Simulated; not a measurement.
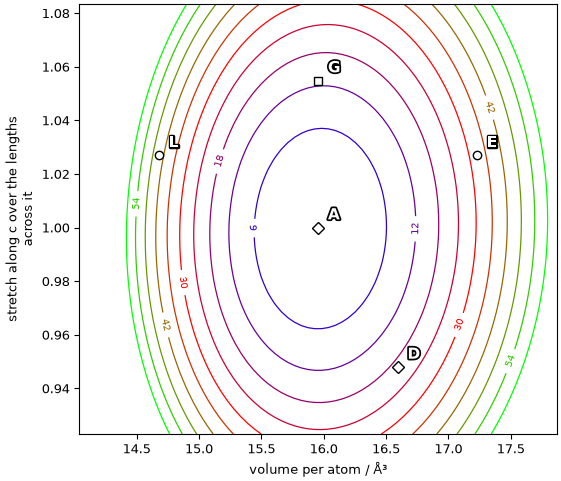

TiAl₂ (Cmmm, No. 65; 6 atoms in the cell). The energy is mapped over volume and the cell's shape. Coordinates scanned: (1) volume per atom; (2) stretch along c over the lengths across it, relative to the relaxed cell. Nothing is relaxed (fractional coordinates fixed). The scan uses a 7 × 7 grid. Points are written as (first, second). Energies are in meV/atom, from the lowest grid point. The calculation used DFT PBE, scalar-relativistic, plane waves, PAW. Settings: cutoff 520 eV, k-mesh 12×12×12, gaussian smearing 0.15 eV, no spin polarisation.

Drawn: contour lines labelled in meV/atom (none above 60), lettered points. Between grid points the surface is interpolated.

Question: Rank the lettered points by energy, lowest first.

Answer: A (0 meV/atom), G (13 meV/atom), D (20 meV/atom), E (33 meV/atom), L (45 meV/atom).

Question: What kind of point is each of A, D, E, L: minimum, saddle, maximum or slope?

Answer: A: minimum; D: on a slope; E: on a slope; L: on a slope. (In these two coordinates alone; a stationary point may lie a little off the grid point.)

PAW datasets: the set soft_1.

The run behind this (6 atoms in its input) took 13 min (wall time) on 4 threads of Intel Xeon Platinum 8488C (Sapphire Rapids). Launch command: `dft run input.yaml --threads 4 --pin off --max-ram 8192MiB --backend cpu --events-out ev --progress --plain --runs-dir out`. The host was shared, so the time is rough. The program was a development build.
